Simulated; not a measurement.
# Run report: In27P26Se (charge +1), field-gradient calculation (part 2 of 3)

The same run, continued: In27P26Se (defect cell, 54 atoms in the cell, total charge +1); DFT, PBE, plane waves, PAW, spin-polarised; cutoff 420 eV, 2×2×2 k-mesh, Fermi–Dirac smearing of 0.01 eV, collinear spins. The structure derives from an entry of the Crystallography Open Database. Some settings of this run were made unusual or wrong on purpose.

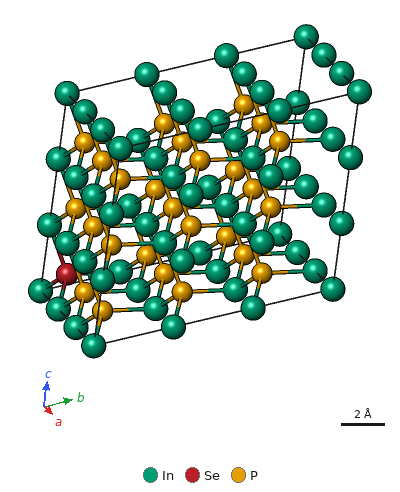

*The input geometry (ball-and-stick view of the cell of the calculation, seen slightly off an axis).*

## Output, continued
```
Per-site moments (μB) at R_I (Å): [(6.928719692808429e-7, 1.04687857128381), (6.928719693107331e-7, 1.04687857128381), (2.1247156313682475e-7, 1.0468785712838087), (6.928719691899497e-7, 1.04687857128381), (1.3233239884398134e-7, 1.0468785713884976), (1.323323988064952e-7, 1.0468785713884974), (2.124715629839792e-7, 1.0468785712838087), (1.3233239873770753e-7, 1.0468785713884974), (2.1247156308426872e-7, 1.046878571283809), (6.928719692863705e-7, 1.04687857128381), (1.3233239886647708e-7, 1.0468785713884976), (1.323323988419564e-7, 1.0468785713884974), (1.3233239887633355e-7, 1.0468785713884976), (5.797271809254125e-8, 1.0468785715978732), (1.323323988249817e-7, 1.0468785713884978), (1.3233239867856684e-7, 1.0468785713884974), (1.3233239866713745e-7, 1.046878571388498), (-3.036211246580443e-8, 1.04687857128381), (2.1247156315587505e-7, 1.0468785712838087), (1.323323988876764e-7, 1.0468785713884974), (2.1247156319246108e-7, 1.046878571283809), (1.3233239879999709e-7, 1.0468785713884974), (1.3233239879748526e-7, 1.046878571388498), (-3.036211235586303e-8, 1.04687857128381), (2.1247156304044773e-7, 1.046878571283809), (-3.0362112471287445e-8, 1.04687857128381), (-3.036211247541844e-8, 1.04687857128381), (-3.5046113268835834e-6, 1.04687857128381), (-1.364426894074742e-6, 1.04687857128381), (-1.3644268941700848e-6, 1.0468785712838087), (-1.3644268941016587e-6, 1.04687857128381), (-4.1324229532360886e-7, 1.0468785714931854), (-1.3644268939987764e-6, 1.0468785712838098), (-1.3644268940794946e-6, 1.0468785712838087), (-1.364426893971788e-6, 1.0468785712838098), (2.8967714025194215e-7, 1.046878571283809), (-1.3644268941865227e-6, 1.04687857128381), (-4.1324229518524656e-7, 1.0468785714931854), (-1.3644268939949332e-6, 1.0468785712838098), (-4.132422954038682e-7, 1.0468785714931854), (-4.132422953601696e-7, 1.0468785714931854), (2.1872175857111373e-7, 1.0468785713884976), (-1.3644268939689462e-6, 1.0468785712838098), (2.1872175864099135e-7, 1.0468785713884976), (2.1872175859359035e-7, 1.0468785713884974), (-1.3644268941078842e-6, 1.0468785712838087), (-1.3644268939931638e-6, 1.0468785712838098), (2.8967714034996144e-7, 1.046878571283809), (-1.3644268940260587e-6, 1.0468785712838098), (2.1872175860395253e-7, 1.0468785713884976), (2.18721758623598e-7, 1.0468785713884974), (2.8967714024831357e-7, 1.046878571283809), (2.187217586226326e-7, 1.0468785713884974), (2.89677140312341e-7, 1.04687857128381)]
Free energy (F): -176278.109620 eV
Harris-Foulkes:  -176278.109620 eV  (|F-HF|=9.60e-10)
Internal energy: -176278.109620 eV  (E = F + TS)
E sigma→0 (E₀):  -176278.109620 eV
Fermi energy:    7.352497 eV
--- Per-component energies (eV) ---
  E_band       = -1799.015473
  E_kinetic    = 8513.948700
  E_local      = -41001.016891  (includes V_loc(G=0)·N_el)
  E_nonlocal   = 10207.687965
  E_hartree    = 16517.500149
  E_xc         = -7506.084833
  E_vxc        = -4347.872849  (∫ρ·V_xc dr)
  E_paw        = -128922.572409  (= ΣΔE_a)
  E_vpaw       = -8206.760804  (= ΣTr[D̂ρ^β])
  E_aug_tail   = 0.000232  (compensation charges beyond the density's cutoff)
  E_ewald      = -34087.572533
  E_smearing   = -0.000000  (= −TS)
  E_closure    = 0.000000  (closes the sum)
  E_deformation_potential = 13.128134  (in the stress; not in F)
  Σ components = -176278.109620   (vs F -176278.109620, Δ=0.00e0)
--- Forces (eV/Å), atoms counted from 1 ---
  atom   1  In    -0.97650991    -0.97650991    -0.97650991
  atom   2  In     0.97650991     0.97650991    -0.97650991
  atom   3  In     0.00000000    -0.00000000    -0.20967792
  atom   4  In     0.97650991    -0.97650991     0.97650991
  atom   5  In     0.11904333    -0.02312136    -0.02312136
  atom   6  In     0.02312136    -0.11904333    -0.02312136
  atom   7  In     0.00000000    -0.20967792    -0.00000000
  atom   8  In     0.02312136    -0.02312136    -0.11904333
  atom   9  In     0.20967792    -0.00000000    -0.00000000
  atom  10  In    -0.97650991     0.97650991     0.97650991
  atom  11  In    -0.02312136     0.11904333    -0.02312136
  atom  12  In    -0.11904333     0.02312136    -0.02312136
  atom  13  In    -0.02312136    -0.02312136     0.11904333
  atom  14  In     0.00000000    -0.00000000     0.00000000
  atom  15  In     0.02312136     0.02312136     0.11904333
  atom  16  In    -0.11904333    -0.02312136     0.02312136
  atom  17  In     0.02312136     0.11904333     0.02312136
  atom  18  In    -0.01059763     0.01059763     0.01059763
  atom  19  In    -0.20967792    -0.00000000     0.00000000
  atom  20  In    -0.02312136     0.02312136    -0.11904333
  atom  21  In     0.00000000     0.20967792    -0.00000000
  atom  22  In    -0.02312136    -0.11904333     0.02312136
  atom  23  In     0.11904333     0.02312136     0.02312136
  atom  24  In     0.01059763    -0.01059763     0.01059763
  atom  25  In     0.00000000    -0.00000000     0.20967792
  atom  26  In     0.01059763     0.01059763    -0.01059763
  atom  27  In    -0.01059763    -0.01059763    -0.01059763
  atom  28  Se    -0.00000000     0.00000000    -0.00000000
  atom  29  P     -0.11635309    -0.11635309     0.10015130
  atom  30  P      0.11635309     0.11635309     0.10015130
  atom  31  P     -0.11635309     0.10015130    -0.11635309
  atom  32  P     -0.01711765     0.01711765     0.01711765
  atom  33  P     -0.10015130     0.11635309    -0.11635309
  atom  34  P      0.11635309     0.10015130     0.11635309
  atom  35  P     -0.10015130    -0.11635309     0.11635309
  atom  36  P     -0.01079740     0.01079740     0.01079740
  atom  37  P      0.10015130    -0.11635309    -0.11635309
  atom  38  P      0.01711765    -0.01711765     0.01711765
  atom  39  P      0.11635309    -0.10015130    -0.11635309
  atom  40  P      0.01711765     0.01711765    -0.01711765
  atom  41  P     -0.01711765    -0.01711765    -0.01711765
  atom  42  P     -0.00000000     0.00000000    -0.03088794
  atom  43  P      0.11635309    -0.11635309    -0.10015130
  atom  44  P     -0.00000000    -0.03088794    -0.00000000
  atom  45  P      0.03088794     0.00000000     0.00000000
  atom  46  P      0.10015130     0.11635309     0.11635309
  atom  47  P     -0.11635309    -0.10015130     0.11635309
  atom  48  P      0.01079740    -0.01079740     0.01079740
  atom  49  P     -0.11635309     0.11635309    -0.10015130
  atom  50  P     -0.03088794     0.00000000     0.00000000
  atom  51  P     -0.00000000     0.03088794     0.00000000
  atom  52  P      0.01079740     0.01079740    -0.01079740
  atom  53  P     -0.00000000     0.00000000     0.03088794
  atom  54  P     -0.01079740    -0.01079740    -0.01079740
  max |Σ_I F_I| component: 2.45e-16 eV/Å
--- Stress (GPa, compression-positive) ---
        3.855430      -0.000000      -0.000000
       -0.000000       3.855430       0.000000
       -0.000000       0.000000       3.855430
  P = ⅓ Tr σ = 3.8554 GPa (38.554 kbar)
--- PAW observables at the nuclei: V_zz in 10²¹ V/m², potentials from the cell's mean, atoms counted from 1 ---
  atom   1  In V_zz =   +10.732283   η = 0.0000   by run symmetry: allowed   C_q = +200.3382 MHz
            electrostatic potential = -7936.197569 V   contact ρ = 1133004.152910 e/Å³   contact ρ_s (e/Å³): all electrons +0.000128, valence +0.000126
  atom   2  In V_zz =   +10.732283   η = 0.0000   by run symmetry: allowed   C_q = +200.3382 MHz
            electrostatic potential = -7936.197569 V   contact ρ = 1133004.152910 e/Å³   contact ρ_s (e/Å³): all electrons +0.000128, valence +0.000126
  atom   3  In V_zz =    -1.198300   η = 0.4373   by run symmetry: allowed   C_q = -22.3685 MHz
            electrostatic potential = -7936.599015 V   contact ρ = 1133000.828109 e/Å³   contact ρ_s (e/Å³): all electrons +0.000038, valence +0.000036
  atom   4  In V_zz =   +10.732283   η = 0.0000   by run symmetry: allowed   C_q = +200.3382 MHz
            electrostatic potential = -7936.197569 V   contact ρ = 1133004.152910 e/Å³   contact ρ_s (e/Å³): all electrons +0.000128, valence +0.000126
  atom   5  In V_zz =    +0.656377   η = 0.9895   by run symmetry: allowed   C_q = +12.2525 MHz
            electrostatic potential = -7936.661582 V   contact ρ = 1133001.061080 e/Å³   contact ρ_s (e/Å³): all electrons +0.000011, valence +0.000009
  atom   6  In V_zz =    +0.656377   η = 0.9895   by run symmetry: allowed   C_q = +12.2525 MHz
            electrostatic potential = -7936.661582 V   contact ρ = 1133001.061080 e/Å³   contact ρ_s (e/Å³): all electrons +0.000011, valence +0.000009
  atom   7  In V_zz =    -1.198300   η = 0.4373   by run symmetry: allowed   C_q = -22.3685 MHz
            electrostatic potential = -7936.599015 V   contact ρ = 1133000.828109 e/Å³   contact ρ_s (e/Å³): all electrons +0.000038, valence +0.000036
  atom   8  In V_zz =    +0.656377   η = 0.9895   by run symmetry: allowed   C_q = +12.2525 MHz
            electrostatic potential = -7936.661582 V   contact ρ = 1133001.061080 e/Å³   contact ρ_s (e/Å³): all electrons +0.000011, valence +0.000009
  atom   9  In V_zz =    -1.198300   η = 0.4373   by run symmetry: allowed   C_q = -22.3685 MHz
            electrostatic potential = -7936.599015 V   contact ρ = 1133000.828109 e/Å³   contact ρ_s (e/Å³): all electrons +0.000038, valence +0.000036
  atom  10  In V_zz =   +10.732283   η = 0.0000   by run symmetry: allowed   C_q = +200.3382 MHz
            electrostatic potential = -7936.197569 V   contact ρ = 1133004.152910 e/Å³   contact ρ_s (e/Å³): all electrons +0.000128, valence +0.000126
  atom  11  In V_zz =    +0.656377   η = 0.9895   by run symmetry: allowed   C_q = +12.2525 MHz
            electrostatic potential = -7936.661582 V   contact ρ = 1133001.061080 e/Å³   contact ρ_s (e/Å³): all electrons +0.000011, valence +0.000009
  atom  12  In V_zz =    +0.656377   η = 0.9895   by run symmetry: allowed   C_q = +12.2525 MHz
            electrostatic potential = -7936.661582 V   contact ρ = 1133001.061080 e/Å³   contact ρ_s (e/Å³): all electrons +0.000011, valence +0.000009
  atom  13  In V_zz =    +0.656377   η = 0.9895   by run symmetry: allowed   C_q = +12.2525 MHz
            electrostatic potential = -7936.661582 V   contact ρ = 1133001.061080 e/Å³   contact ρ_s (e/Å³): all electrons +0.000011, valence +0.000009
  atom  14  In V_zz =    +0.000000   η = 0.0000   by run symmetry: forbidden   C_q = +0.0000 MHz
            electrostatic potential = -7936.722315 V   contact ρ = 1133001.065270 e/Å³   contact ρ_s (e/Å³): all electrons -0.000007, valence -0.000008
  atom  15  In V_zz =    +0.656377   η = 0.9895   by run symmetry: allowed   C_q = +12.2525 MHz
            electrostatic potential = -7936.661582 V   contact ρ = 1133001.061080 e/Å³   contact ρ_s (e/Å³): all electrons +0.000011, valence +0.000009
  atom  16  In V_zz =    +0.656377   η = 0.9895   by run symmetry: allowed   C_q = +12.2525 MHz
            electrostatic potential = -7936.661582 V   contact ρ = 1133001.061080 e/Å³   contact ρ_s (e/Å³): all electrons +0.000011, valence +0.000009
  atom  17  In V_zz =    +0.656377   η = 0.9895   by run symmetry: allowed   C_q = +12.2525 MHz
            electrostatic potential = -7936.661582 V   contact ρ = 1133001.061080 e/Å³   contact ρ_s (e/Å³): all electrons +0.000011, valence +0.000009
  atom  18  In V_zz =    +0.128926   η = 0.0000   by run symmetry: allowed   C_q = +2.4067 MHz
            electrostatic potential = -7936.731142 V   contact ρ = 1133000.928854 e/Å³   contact ρ_s (e/Å³): all electrons -0.000021, valence -0.000022
  atom  19  In V_zz =    -1.198300   η = 0.4373   by run symmetry: allowed   C_q = -22.3685 MHz
            electrostatic potential = -7936.599015 V   contact ρ = 1133000.828109 e/Å³   contact ρ_s (e/Å³): all electrons +0.000038, valence +0.000036
  atom  20  In V_zz =    +0.656377   η = 0.9895   by run symmetry: allowed   C_q = +12.2525 MHz
            electrostatic potential = -7936.661582 V   contact ρ = 1133001.061080 e/Å³   contact ρ_s (e/Å³): all electrons +0.000011, valence +0.000009
  atom  21  In V_zz =    -1.198300   η = 0.4373   by run symmetry: allowed   C_q = -22.3685 MHz
            electrostatic potential = -7936.599015 V   contact ρ = 1133000.828109 e/Å³   contact ρ_s (e/Å³): all electrons +0.000038, valence +0.000036
  atom  22  In V_zz =    +0.656377   η = 0.9895   by run symmetry: allowed   C_q = +12.2525 MHz
            electrostatic potential = -7936.661582 V   contact ρ = 1133001.061080 e/Å³   contact ρ_s (e/Å³): all electrons +0.000011, valence +0.000009
  atom  23  In V_zz =    +0.656377   η = 0.9895   by run symmetry: allowed   C_q = +12.2525 MHz
            electrostatic potential = -7936.661582 V   contact ρ = 1133001.061080 e/Å³   contact ρ_s (e/Å³): all electrons +0.000011, valence +0.000009
  atom  24  In V_zz =    +0.128926   η = 0.0000   by run symmetry: allowed   C_q = +2.4067 MHz
            electrostatic potential = -7936.731142 V   contact ρ = 1133000.928854 e/Å³   contact ρ_s (e/Å³): all electrons -0.000021, valence -0.000022
  atom  25  In V_zz =    -1.198300   η = 0.4373   by run symmetry: allowed   C_q = -22.3685 MHz
            electrostatic potential = -7936.599015 V   contact ρ = 1133000.828109 e/Å³   contact ρ_s (e/Å³): all electrons +0.000038, valence +0.000036
  atom  26  In V_zz =    +0.128926   η = 0.0000   by run symmetry: allowed   C_q = +2.4067 MHz
            electrostatic potential = -7936.731142 V   contact ρ = 1133000.928854 e/Å³   contact ρ_s (e/Å³): all electrons -0.000021, valence -0.000022
  atom  27  In V_zz =    +0.128926   η = 0.0000   by run symmetry: allowed   C_q = +2.4067 MHz
            electrostatic potential = -7936.731142 V   contact ρ = 1133000.928854 e/Å³   contact ρ_s (e/Å³): all electrons -0.000021, valence -0.000022
  atom  28  Se V_zz =    -0.000000   η = 0.0000   by run symmetry: forbidden
            electrostatic potential = -4709.079785 V   contact ρ = 262876.543158 e/Å³   contact ρ_s (e/Å³): all electrons -0.000060, valence -0.000054
  atom  29  P  V_zz =    +1.348047   η = 0.1691   by run symmetry: allowed
            electrostatic potential = -1495.264395 V   contact ρ = 16020.248401 e/Å³   contact ρ_s (e/Å³): all electrons -0.000013, valence -0.000012
  atom  30  P  V_zz =    +1.348047   η = 0.1691   by run symmetry: allowed
            electrostatic potential = -1495.264395 V   contact ρ = 16020.248401 e/Å³   contact ρ_s (e/Å³): all electrons -0.000013, valence -0.000012
  atom  31  P  V_zz =    +1.348047   η = 0.1691   by run symmetry: allowed
            electrostatic potential = -1495.264395 V   contact ρ = 16020.248401 e/Å³   contact ρ_s (e/Å³): all electrons -0.000013, valence -0.000012
  atom  32  P  V_zz =    -0.278216   η = 0.0000   by run symmetry: allowed
            electrostatic potential = -1495.399944 V   contact ρ = 16020.172244 e/Å³   contact ρ_s (e/Å³): all electrons -0.000006, valence -0.000006
  atom  33  P  V_zz =    +1.348047   η = 0.1691   by run symmetry: allowed
            electrostatic potential = -1495.264395 V   contact ρ = 16020.248401 e/Å³   contact ρ_s (e/Å³): all electrons -0.000013, valence -0.000012
  atom  34  P  V_zz =    +1.348047   η = 0.1691   by run symmetry: allowed
            electrostatic potential = -1495.264395 V   contact ρ = 16020.248401 e/Å³   contact ρ_s (e/Å³): all electrons -0.000013, valence -0.000012
  atom  35  P  V_zz =    +1.348047   η = 0.1691   by run symmetry: allowed
            electrostatic potential = -1495.264395 V   contact ρ = 16020.248401 e/Å³   contact ρ_s (e/Å³): all electrons -0.000013, valence -0.000012
  atom  36  P  V_zz =    -0.325871   η = 0.0000   by run symmetry: allowed
            electrostatic potential = -1495.402474 V   contact ρ = 16020.189655 e/Å³   contact ρ_s (e/Å³): all electrons -0.000003, valence -0.000003
  atom  37  P  V_zz =    +1.348047   η = 0.1691   by run symmetry: allowed
            electrostatic potential = -1495.264395 V   contact ρ = 16020.248401 e/Å³   contact ρ_s (e/Å³): all electrons -0.000013, valence -0.000012
  atom  38  P  V_zz =    -0.278216   η = 0.0000   by run symmetry: allowed
            electrostatic potential = -1495.399944 V   contact ρ = 16020.172244 e/Å³   contact ρ_s (e/Å³): all electrons -0.000006, valence -0.000006
  atom  39  P  V_zz =    +1.348047   η = 0.1691   by run symmetry: allowed
            electrostatic potential = -1495.264395 V   contact ρ = 16020.248401 e/Å³   contact ρ_s (e/Å³): all electrons -0.000013, valence -0.000012
  atom  40  P  V_zz =    -0.278216   η = 0.0000   by run symmetry: allowed
            electrostatic potential = -1495.399944 V   contact ρ = 16020.172244 e/Å³   contact ρ_s (e/Å³): all electrons -0.000006, valence -0.000006
  atom  41  P  V_zz =    -0.278216   η = 0.0000   by run symmetry: allowed
            electrostatic potential = -1495.399944 V   contact ρ = 16020.172244 e/Å³   contact ρ_s (e/Å³): all electrons -0.000006, valence -0.000006
  atom  42  P  V_zz =    -0.132368   η = 0.4213   by run symmetry: allowed
            electrostatic potential = -1495.441549 V   contact ρ = 16020.183784 e/Å³   contact ρ_s (e/Å³): all electrons -0.000003, valence -0.000003
  atom  43  P  V_zz =    +1.348047   η = 0.1691   by run symmetry: allowed
            electrostatic potential = -1495.264395 V   contact ρ = 16020.248401 e/Å³   contact ρ_s (e/Å³): all electrons -0.000013, valence -0.000012
  atom  44  P  V_zz =    -0.132368   η = 0.4213   by run symmetry: allowed
            electrostatic potential = -1495.441549 V   contact ρ = 16020.183784 e/Å³   contact ρ_s (e/Å³): all electrons -0.000003, valence -0.000003
  atom  45  P  V_zz =    -0.132368   η = 0.4213   by run symmetry: allowed
            electrostatic potential = -1495.441549 V   contact ρ = 16020.183784 e/Å³   contact ρ_s (e/Å³): all electrons -0.000003, valence -0.000003
  atom  46  P  V_zz =    +1.348047   η = 0.1691   by run symmetry: allowed
```

Time and hardware: of two timed runs behind this (inputs of 54 atoms), the shorter took 28 s of wall time and the longer 68 s, on 4 threads of AMD EPYC 9R14 (Zen 4). Launch command: `dft run input.yaml --threads 4 --pin off --max-ram 8192MiB --backend cpu --events-out ev --progress --plain --runs-dir out`. The hosts were shared, so the times are rough. The program was a development build.
